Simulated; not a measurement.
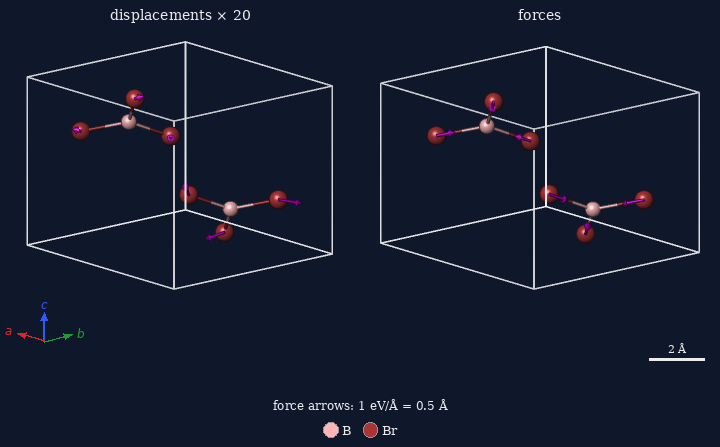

Left: a crystal of BBr$_{3}$ (set up in P6_3/m) in its unrelaxed database cell, with purple arrows for the displacements applied to it (without the part that the change of the cell carries along). Right: the displaced structure with the computed forces. Besides, the cell is strained by −4.8 % along c and +4.2 % across it (volume +3.4 %). A ball-and-stick model of the cell of the calculation, seen from a free direction.

These are results of an electronic-structure code, DFT PBE+D3(BJ), scalar-relativistic, plane waves, PAW, not measurements. Settings: plane-wave cutoff 420 eV; k-point mesh 6 × 6 × 4; occupations gaussian; smearing width 0.02 eV; no spin polarisation.

How do the forces relate to the distortion?

The Br atoms are displaced by up to 0.05 Å (root mean square over those that move 0.04 Å) relative to the cell. No relaxation follows. The energy rises by 68.0 meV per atom. Pressure: 0.5 GPa before, −4.1 GPa after. The principal stresses (compression positive) are 0.5 GPa along c and −6.4 GPa across it. The largest forces, 1.8 eV/Å, act on 3 Br atoms of the calculation's cell. The forces point partly back along the displacements (cosine −0.66). The gap on the k-mesh: 3.60 eV before, 3.47 eV after. Some distances before and after: B–Br 1.898 → 1.991 to 2.013 Å. The space group (tolerance 0.01 Å) goes from P6_3/m (No. 176) to P-6 (No. 174).

Time and hardware: of two timed runs behind this (PBE+D3(BJ) single point; inputs of 8 atoms), the shorter took 14 s of wall time and the longer 21 s, on one thread of Arm Neoverse V1. Launch command: `dft run input.yaml --threads 1 --pin off --max-ram 2560MiB --backend cpu --events-out ev --progress --plain --runs-dir out`. The hosts were shared, and the program was a development build.
